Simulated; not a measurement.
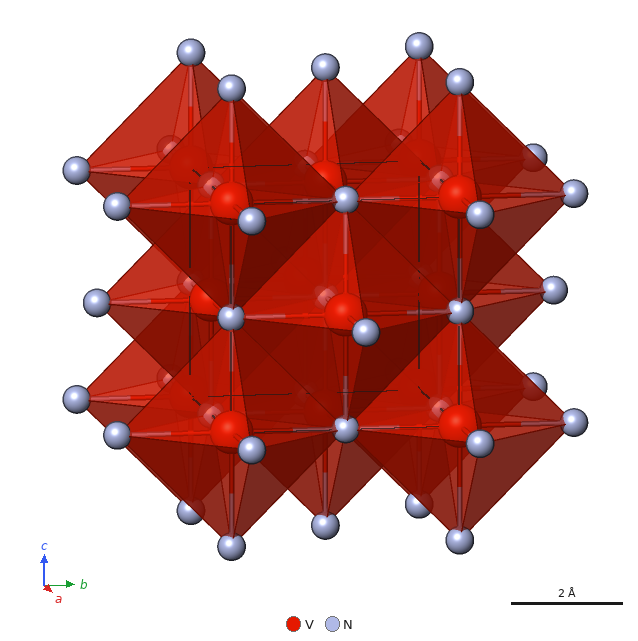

Structure drawing (polyhedral), viewed slightly off an axis. The outline marks the conventional unit cell. Some neighbours outside the box are added.

The compound is VN. The structure has Fm-3m (No. 225) symmetry and a face-centred cubic lattice. Its structure type: rock salt (NaCl type). In the cell are 4 V, 4 N, which makes 4 formula units. The polyhedra are VN6 octahedra; they share corners and edges. Around each V lie six N in an octahedral arrangement at about 2.1 Å. The N atoms are each bonded to six V in an octahedral arrangement at about 2.1 Å. Some metal-metal contacts may not be counted. The bonds build a three-dimensional framework.

It goes back to a structure based on an entry of the Crystallography Open Database. The cell was then strained or its atoms displaced on purpose. It went into a calculation with the program.

At this level of theory the cell isn't at rest (stretched, at -16 GPa), so its distances can differ from those at equilibrium, the more so the softer the solid.

The PBE single point behind this (2 atoms in its input) took 4.2 s on one thread of Arm Neoverse V1. The command was `dft run input.yaml --threads 1 --pin off --max-ram 2560MiB --backend cpu --events-out ev --progress --plain --runs-dir out`. The host was shared, so the time is rough. The program was a development build.
